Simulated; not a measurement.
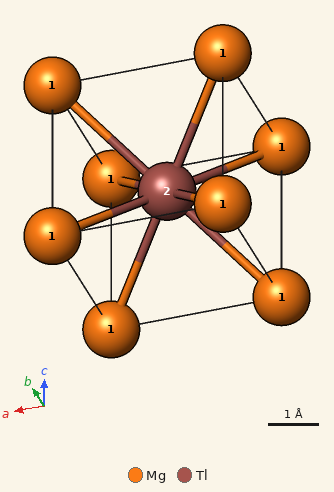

The starting structure (ball-and-stick view of the cell of the calculation, seen at an oblique angle; atoms are numbered from 1 in the order of the input). An atom can appear more than once, as a periodic image.

## MgTl: geometry relaxation

MgTl (Pm-3m, 2 atoms in the cell), computed with DFT PBEsol, scalar-relativistic, plane waves, PAW, no spin polarisation.

The structure derives from an entry of the Crystallography Open Database. Figures and captions count atoms from 1; the log counts them from 0 in places.

**Log**
```
Engine: dft, aarch64-unknown-linux-gnu
Pseudopotentials: kind: paw
Pseudopotential: Mg, paw, valence charge 10, recommended cutoff 420 eV (normal), Mg.paw
Pseudopotential: Tl, paw, valence charge 13, recommended cutoff 420 eV (normal), Tl.paw
Functional definition: PBEsol
  exchange = pbesol_x
  correlation = pbesol_c
Crystal: 2 atoms, lattice volume = 48.030 Å³
Basis set: ecut = 420 eV, 925 PW (Γ), exchange–correlation on 50×50×50 points (8 copies of the dense FFT grid, shifted against one another)
Bands: 16, of which v1, the nominal top of the filled ones, is band 12 counted from 1 (11 counted from 0)
Symmetry: 48 space group operations
Space group: Pm-3m (ITA 221), of the structure as read, at distance tolerance 3.6e-5 Å
k-points: 84 of 1728
Non-local potential: Mg, projectors of the file, l = 0: 3, l = 1: 2, l = 2: 1
Non-local potential: Tl, projectors of the file, l = 0: 2, l = 1: 2, l = 2: 2, l = 3: 1
PAW form: soft (Blöchl's): semilocal exchange-correlation on the pseudo side does not see the compensation charge
PAW frozen core: Mg, regenerated for the run's functional, and the local potential with it (the file was generated under x = pbe(κ = 0.804, μ = 0.2195149727645171), c = pbe(β = 0.06672455060314922))
PAW frozen core: Tl, regenerated for the run's functional, and the local potential with it (the file was generated under x = pbe(κ = 0.804, μ = 0.2195149727645171), c = pbe(β = 0.06672455060314922))
PAW one-centre angular grid: Mg, 110 points (default); XC on 64 Gauss nodes
PAW one-centre angular grid: Tl, 590 points (default); XC on 64 Gauss nodes
Initial density: superposition of atomic densities (neutral atoms: chi_scale 0, normalization atom), corrected by the library's trained network
Initial wavefunctions: pseudopotential atomic-orbital guess
Functional: x = pbesol(κ = 0.804, μ = 0.12345679012345678), c = pbesol(β = 0.046)
SCF iter   1: F=—  HF=-13207.903086 eV  |F-HF|=—  |Δ(HF+E_count)|=         —  Δρ=3.32e-3  dr2=7.47e-3  ethr=1.77e-3  ⟨swp⟩=5.3  Hψ=6651  notcnv=0
preconditioner: auto → none  [metal: Δε(μ)=0.083 eV  Ē_g=13.620 eV  σ=0.100 eV  W_gap=0.40  n_scr=6 (ndim 8)  ℏωp=20.8 eV  f_vac=0.000  D(μ)=0.57/eV (n_scr^D=0)  sad-step TF]
SCF iter   2: F=—  HF=-13207.900021 eV  |F-HF|=—  |Δ(HF+E_count)|=   3.07e-3  Δρ=1.77e-3  dr2=2.90e-3  ethr=3.25e-5  ⟨swp⟩=1.3  Hψ=2069  notcnv=0
SCF iter   3: F=—  HF=-13207.898754 eV  |F-HF|=—  |Δ(HF+E_count)|=   1.27e-3  Δρ=2.69e-4  dr2=3.08e-5  ethr=1.26e-5  ⟨swp⟩=2.4  Hψ=1765  notcnv=0
SCF iter   4: F=—  HF=-13207.898742 eV  |F-HF|=—  |Δ(HF+E_count)|=   1.23e-5  Δρ=7.17e-5  dr2=2.08e-6  ethr=1.34e-7  ⟨swp⟩=2.0  Hψ=2250  notcnv=0
SCF iter   5: F=—  HF=-13207.898741 eV  |F-HF|=—  |Δ(HF+E_count)|=   8.63e-7  Δρ=1.87e-5  dr2=2.72e-7  ethr=9.03e-9  ⟨swp⟩=2.0  Hψ=2193  notcnv=0
SCF iter   6: F=-13207.898741 eV  HF=-13207.898741 eV  |F-HF|=4.52e-9  |Δ(HF+E_count)|=   7.65e-8  Δρ=2.70e-6  dr2=1.43e-9  ethr=4.35e-10  ⟨swp⟩=10.0  Hψ=8651  notcnv=0
SCF 1 converged in 6 iterations: F = -13207.898741 eV  dr2 = 1.43e-9
  greatest PAW one-centre occupation: 1.000 electrons in one spin orbital (limit 2), on the Mg atom at site 0 (counted from 0), in its partial waves of l = 0
relax step   1: F+E_penalty+E_count = -13207.89874057 eV  Δ(F+E_penalty+E_count) = +0.000e0 eV  max|allowed force component| = 1.907e-29 eV/Å  Δτ_max = 0.0000 Å  P = -0.398 GPa  Ω = 48.030 Å³  (6 SCF iters, dr2 threshold 1.00e-7 eV, accepted)
Crystal: 2 atoms, lattice volume = 47.598 Å³
Initial density: handed on by an earlier stage of this run
Initial wavefunctions: those handed on with the density
iter 1 solved again at ethr=2.53e-7 eV; its pass at ethr=3.10e-3 eV (dr2=5.82e-5 eV) is discarded
SCF iter   1: F=—  HF=-13207.899458 eV  |F-HF|=—  |Δ(HF+E_count)|=         —  Δρ=3.27e-4  dr2=7.94e-5  ethr=2.53e-7  ⟨swp⟩=2.0  Hψ=8025  notcnv=0
preconditioner: auto → none  [metal: Δε(μ)=0.084 eV  Ē_g=13.623 eV  σ=0.100 eV  W_gap=0.41  n_scr=6 (ndim 8)  ℏωp=20.8 eV  f_vac=0.000  D(μ)=0.56/eV (n_scr^D=0)]
SCF iter   2: F=—  HF=-13207.899426 eV  |F-HF|=—  |Δ(HF+E_count)|=   3.25e-5  Δρ=1.30e-4  dr2=3.95e-6  ethr=2.53e-7  ⟨swp⟩=2.0  Hψ=1978  notcnv=0
SCF iter   3: F=—  HF=-13207.899425 eV  |F-HF|=—  |Δ(HF+E_count)|=   6.50e-7  Δρ=5.81e-5  dr2=8.09e-7  ethr=8.70e-10  ⟨swp⟩=9.8  Hψ=10202  notcnv=0
SCF iter   4: F=-13207.899425 eV  HF=-13207.899425 eV  |F-HF|=1.38e-9  |Δ(HF+E_count)|=   1.16e-8  Δρ=7.43e-6  dr2=1.21e-8  ethr=8.70e-10  ⟨swp⟩=8.2  Hψ=8216  notcnv=0
SCF 2 converged in 4 iterations: F = -13207.899425 eV  dr2 = 1.21e-8
relax step   2: F+E_penalty+E_count = -13207.89942496 eV  Δ(F+E_penalty+E_count) = -6.844e-4 eV  max|allowed force component| = 4.741e-30 eV/Å  Δτ_max = 0.0000 Å  P = -0.051 GPa  Ω = 47.598 Å³  energy of the carried Pulay correction = +7.530e-5 eV  (4 SCF iters, dr2 threshold 2.00e-7 eV, accepted)
Crystal: 2 atoms, lattice volume = 47.536 Å³
iter 1 solved again at ethr=5.73e-9 eV; its pass at ethr=3.10e-3 eV (dr2=1.32e-6 eV) is discarded
SCF iter   1: F=—  HF=-13207.899450 eV  |F-HF|=—  |Δ(HF+E_count)|=         —  Δρ=5.14e-5  dr2=1.82e-6  ethr=5.73e-9  ⟨swp⟩=2.0  Hψ=8007  notcnv=0
preconditioner: auto → none  [metal: Δε(μ)=0.088 eV  Ē_g=13.637 eV  σ=0.100 eV  W_gap=0.42  n_scr=6 (ndim 8)  ℏωp=20.9 eV  f_vac=0.000  D(μ)=0.56/eV (n_scr^D=0)]
SCF iter   2: F=—  HF=-13207.899446 eV  |F-HF|=—  |Δ(HF+E_count)|=   3.89e-6  Δρ=2.24e-5  dr2=1.12e-7  ethr=5.73e-9  ⟨swp⟩=2.0  Hψ=1978  notcnv=0
SCF iter   3: F=—  HF=-13207.899446 eV  |F-HF|=—  |Δ(HF+E_count)|=   1.24e-8  Δρ=9.84e-6  dr2=2.33e-8  ethr=4.85e-10  ⟨swp⟩=2.3  Hψ=1842  notcnv=0
SCF iter   4: F=-13207.899446 eV  HF=-13207.899446 eV  |F-HF|=8.00e-11  |Δ(HF+E_count)|=  9.62e-10  Δρ=3.53e-6  dr2=2.76e-9  ethr=2.80e-11  ⟨swp⟩=6.3  Hψ=6113  notcnv=0
SCF 3 converged in 4 iterations: F = -13207.899446 eV  dr2 = 2.76e-9
relax step   3: F+E_penalty+E_count = -13207.89944561 eV  Δ(F+E_penalty+E_count) = -2.064e-5 eV  max|allowed force component| = 2.096e-29 eV/Å  Δτ_max = 0.0000 Å  P = +0.001 GPa  Ω = 47.536 Å³  energy of the carried Pulay correction = +8.626e-5 eV  (4 SCF iters, dr2 threshold 6.44e-9 eV, accepted)
Initial wavefunctions: pseudopotential atomic-orbital guess (no wavefunctions were taken with the density)
iter 1 solved again at ethr=2.45e-7 eV; its pass at ethr=3.10e-3 eV (dr2=5.63e-5 eV) is discarded
SCF iter   1: F=—  HF=-13207.899366 eV  |F-HF|=—  |Δ(HF+E_count)|=         —  Δρ=1.50e-5  dr2=2.52e-8  ethr=2.45e-7  ⟨swp⟩=3.0  Hψ=10219  notcnv=0
eigensolver tolerance schedule: the retry pair's looser diagonalisation over-reported the residual by 2233.71 of it (diagonalisation noise at 0.21 of the residual, at the tolerance the schedule requests for it); recorded, not acted on — ethr = c·dr2/N_el stays at c = 1.0e-1
preconditioner: auto → none  [metal: Δε(μ)=0.088 eV  Ē_g=13.639 eV  σ=0.100 eV  W_gap=0.42  n_scr=6 (ndim 8)  ℏωp=20.9 eV  f_vac=0.000  D(μ)=0.56/eV (n_scr^D=0)]
SCF iter   2: F=—  HF=-13207.899362 eV  |F-HF|=—  |Δ(HF+E_count)|=   4.55e-6  Δρ=6.79e-6  dr2=5.24e-9  ethr=1.09e-10  ⟨swp⟩=2.2  Hψ=2352  notcnv=0
SCF iter   3: F=—  HF=-13207.899362 eV  |F-HF|=—  |Δ(HF+E_count)|=  7.59e-10  Δρ=2.28e-6  dr2=6.08e-10  ethr=2.28e-11  ⟨swp⟩=2.8  Hψ=2255  notcnv=0
SCF iter   4: F=—  HF=-13207.899362 eV  |F-HF|=—  |Δ(HF+E_count)|=  1.69e-10  Δρ=3.22e-7  dr2=2.15e-11  ethr=2.64e-12  ⟨swp⟩=2.0  Hψ=1810  notcnv=0
SCF iter   5: F=-13207.899362 eV  HF=-13207.899362 eV  |F-HF|=3.64e-12  |Δ(HF+E_count)|=    0.00e0  Δρ=1.03e-7  dr2=3.35e-12  ethr=1.00e-12  ⟨swp⟩=5.8  Hψ=5276  notcnv=0
SCF 4 converged in 5 iterations: F = -13207.899362 eV  dr2 = 3.35e-12
relax step   4: F+E_penalty+E_count = -13207.89936189 eV  Δ(F+E_penalty+E_count) = +8.372e-5 eV  max|allowed force component| = 7.913e-30 eV/Å  Δτ_max = 0.0000 Å  P = +0.001 GPa  Ω = 47.536 Å³  stress off target by 1.41e-3 GPa  SCF on the basis re-selected at this cell (its energy is not comparable with the rows above)  (5 SCF iters)
```

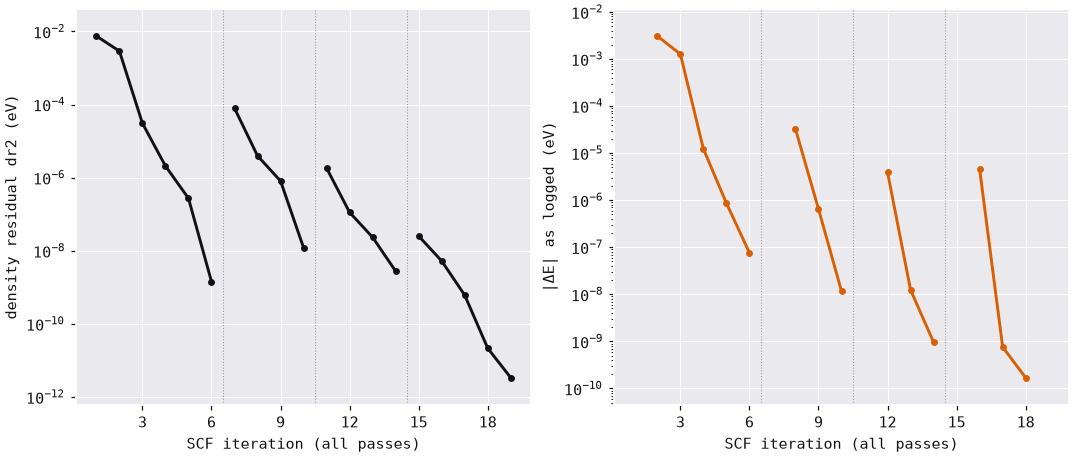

Convergence of the self-consistent field: density residual dr2 and size of the energy change against the SCF iteration. The dotted lines part the SCF passes of the relaxation: geometry steps, rejected trials and re-solves on a re-selected basis. The passes take 6, 4, 4 and 5 iterations.

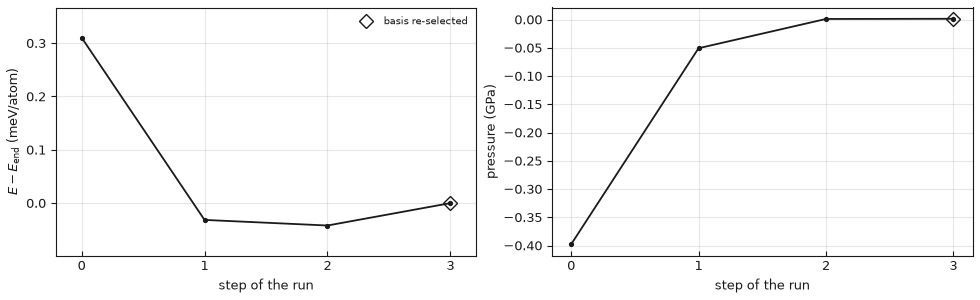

Progress of the relaxation, step by step (the first geometry is step 0 here and step 1 in the log). The atoms keep their places relative to the cell (all moves are under 0.005 Å). The volume changes by −1.0 %, with a = b = c 3.635 → 3.622 Å (−0.3 %). Distances before and after: Mg1–Tl2 3.148 → 3.137 Å. The space group stays Pm-3m (No. 221). The energy falls by 0.4 meV per atom in 2 geometry steps. All forces vanish by symmetry, so only the cell relaxes. The pressure goes from −0.40 to 0.00 GPa. A last SCF at the same geometry on a re-selected plane-wave basis shifts the energy by +0.0 meV per atom. (Atoms are counted from 1 in the order of the input.)

```
basis re-selected at this cell: Δ(F+E_penalty+E_count) = +8.372e-5 eV, ΔP = +0.000 GPa vs the last step (what re-selecting the basis moved, of the pressure what is left beyond the Pulay correction that the steps carried, after the strain that the cell walked since its last selection, with what the two solves' SCF thresholds leave and, on support functions, any second-order correction that the steps lacked; it is no measure of the basis error at this ecutwfc). This SCF's stress stands 1.41e-3 GPa from its target on what of the cell is left free (relax.cell.stress_tol is 5.00e-2 GPa) and its largest allowed force component is 7.91e-30 eV/Å (relax.f_tol is 5.00e-3 eV/Å): within both
SCF converged after 5 iterations
Free energy (F): -13207.899362 eV
Harris-Foulkes:  -13207.899362 eV  (|F-HF|=3.64e-12)
Internal energy: -13207.896559 eV  (E = F + TS)
E sigma→0 (E₀):  -13207.897960 eV
Entropy (-TS):   -0.002803 eV (-1.402 meV/atom)
Fermi energy:    9.310114 eV
--- Per-component energies (eV) ---
  E_band       = -332.961677
  E_kinetic    = 409.829454
  E_local      = -2412.587951  (includes V_loc(G=0)·N_el)
  E_nonlocal   = 414.914830
  E_hartree    = 868.310957
  E_xc         = -257.665505
  E_vxc        = -179.816142  (∫ρ·V_xc dr)
  E_paw        = -10299.431524  (= ΣΔE_a)
  E_vpaw       = -301.923758  (= ΣTr[D̂ρ^β])
  E_aug_tail   = 0.000034  (compensation charges beyond the density's cutoff)
  E_ewald      = -1931.363982
  E_core_change = 0.097127  (= ΣΔE_core)
  E_smearing   = -0.002803  (= −TS)
  E_closure    = 0.000000  (closes the sum)
  Σ components = -13207.899362   (vs F -13207.899362, Δ=0.00e0)
--- Forces (eV/Å), atoms counted from 1 ---
  atom   1  Mg    -0.00000000    -0.00000000    -0.00000000
  atom   2  Tl    -0.00000000     0.00000000     0.00000000
  max |Σ_I F_I| component: 1.57e-29 eV/Å
--- Stress (GPa, compression-positive) ---
        0.001407      -0.000000      -0.000000
       -0.000000       0.001407       0.000000
       -0.000000       0.000000       0.001407
  P = ⅓ Tr σ = 0.0014 GPa (0.014 kbar)
--- Band table (eV; the first three rows and the last of 84) ---
  k-point 0: bands = ["-66.9416", "-33.8818", "-33.8818", "-33.8818", "-2.4655", "-2.4655", "-2.1008", "-2.1008", "-2.1008", "-0.3467", "11.7507", "11.7507", "11.7507", "12.8375", "14.5991", "14.5991"]
  k-point 1: bands = ["-66.9416", "-33.8820", "-33.8818", "-33.8818", "-2.4631", "-2.4452", "-2.1100", "-2.1100", "-2.0998", "-0.2648", "10.5912", "11.8441", "11.8441", "13.3446", "14.6351", "15.4368"]
  k-point 2: bands = ["-66.9416", "-33.8827", "-33.8817", "-33.8817", "-2.4566", "-2.3918", "-2.1348", "-2.1348", "-2.0972", "-0.0175", "8.9688", "12.1184", "12.1184", "13.6909", "14.7404", "17.2686"]
  k-point 83: bands = ["-66.9412", "-33.8849", "-33.8849", "-33.8849", "-2.4161", "-2.4161", "-2.4161", "-1.8939", "-1.8939", "5.6838", "9.0107", "9.0107", "9.0107", "11.4033", "11.4033", "11.4033"]
--- Relaxed structure (3 steps of the walk, 3 accepted, 1 SCFs on fresh bases) ---
  F+E_penalty+E_count = -13207.89936189 eV   max|allowed force component| = 7.913e-30 eV/Å   (the final SCF, on the basis selected at the relaxed cell)
  cell:  # Å, volume = 47.5355 Å³
    - [3.62248116236901, 2.0865494924835932e-33, -6.419766481290786e-35]
    - [2.0865494924835932e-33, 3.62248116236901, 0.0]
    - [-6.419766481290786e-35, 0.0, 3.62248116236901]
  atoms:
    - { symbol: Mg, position: [-7.403343164866957e-39, -3.449410289665013e-38, 4.0156420917148584e-48] }
    - { symbol: Tl, position: [0.5, 0.5, 0.5] }
```

**Trajectory as extended XYZ (Å, eV, eV/Å), 4 frames, from step=1 to step=4**
```
2
Lattice="3.6350 0.0000 0.0000 0.0000 3.6350 0.0000 0.0000 0.0000 3.6350" Properties=species:S:1:pos:R:3:forces:R:3 step=1 energy=-13207.89874 pressure_GPa=-0.40
Mg    0.0000    0.0000    0.0000    0.0000   0.0000   0.0000
Tl    1.8175    1.8175    1.8175    0.0000   0.0000   0.0000
2
Lattice="3.6241 0.0000 0.0000 0.0000 3.6241 0.0000 0.0000 0.0000 3.6241" Properties=species:S:1:pos:R:3:forces:R:3 step=2 energy=-13207.89942 pressure_GPa=-0.05
Mg    0.0000    0.0000    0.0000    0.0000   0.0000   0.0000
Tl    1.8120    1.8120    1.8120    0.0000   0.0000   0.0000
2
Lattice="3.6225 0.0000 0.0000 0.0000 3.6225 0.0000 0.0000 0.0000 3.6225" Properties=species:S:1:pos:R:3:forces:R:3 step=3 energy=-13207.89945 pressure_GPa=0.00
Mg    0.0000    0.0000    0.0000    0.0000   0.0000   0.0000
Tl    1.8112    1.8112    1.8112    0.0000   0.0000   0.0000
2
Lattice="3.6225 0.0000 0.0000 0.0000 3.6225 0.0000 0.0000 0.0000 3.6225" Properties=species:S:1:pos:R:3:forces:R:3 step=4 energy=-13207.89936 pressure_GPa=0.00
Mg    0.0000    0.0000    0.0000    0.0000   0.0000   0.0000
Tl    1.8112    1.8112    1.8112    0.0000   0.0000   0.0000
```

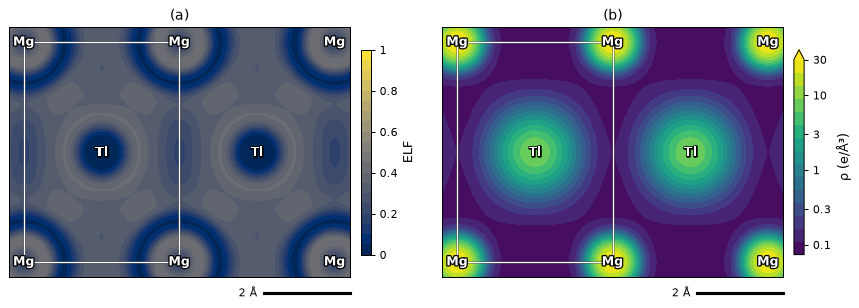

(a) electron localisation function; (b) valence charge density (pseudo) on the (101) plane of the conventional cell. The section cuts through Mg and Tl sites. Mg–Tl (3.14 Å): ρ at the midpoint is about 0.15 e/Å³, with its minimum of 0.11 e/Å³ about 1.2 Å from Mg; the ELF is about 0.35 at the midpoint (metallic bonding. Away from the nuclei the density in this plane falls to 0.07 e/Å³ at its lowest. The plotted fields are those of the smooth pseudo-waves, so they aren't physical inside the PAW spheres.

This output came from the following input.

**Input file**
```yaml
crystal:
  lattice:
    - [3.635, 0.0, 0.0]
    - [0.0, 3.635, 0.0]
    - [0.0, 0.0, 3.635]
  atoms:
    - { symbol: Mg, position: [0.0, 0.0, 0.0] }
    - { symbol: Tl, position: [0.5, 0.5, 0.5] }
basis:
  ecutwfc: 420
kpoints:
  mp_grid: { grid: [12, 12, 12] }
hamiltonian:
  xc: pbesol
scf:
  occupations: { method: gaussian, width: 0.1 }
output:
  forces: true
  stress: true
  eigenvalues: true
  write_density: true
  write_potential: true
  elf: true
  volumetric_format: npy
relax:
  adjacent_minimum: "off"
  f_tol: 0.005
  max_steps: 80
  cell: { stress_tol: 0.05 }
```

Launch command:
```bash
dft run input.yaml --threads 1 --pin off --max-ram 2560MiB --backend cpu --events-out ev --progress --plain --runs-dir out
```

**Key numbers**

- outcome: converged
- space group (tolerance 0.01 Å): Pm-3m (221)
- electrons treated: 23
- free energy: −13207.8994 eV
- Fermi energy: 9.310 eV
- gap on the k-point mesh: none (metallic)
- pressure: 0.00 GPa
- final volume: 47.54 Å³
- largest force (length of the vector) at the end: under 0.001 eV/Å
- final cell: a = 3.622 Å, b = 3.622 Å, c = 3.622 Å, α = 90.00°, β = 90.00°, γ = 90.00°
- hardware: 1 thread of Arm Neoverse V1, 24 GiB of memory available, shared host
- wall time: 16 s
- peak memory: 0.35 GiB

**Notes**

Spin–orbit coupling is left out, which matters for Tl.
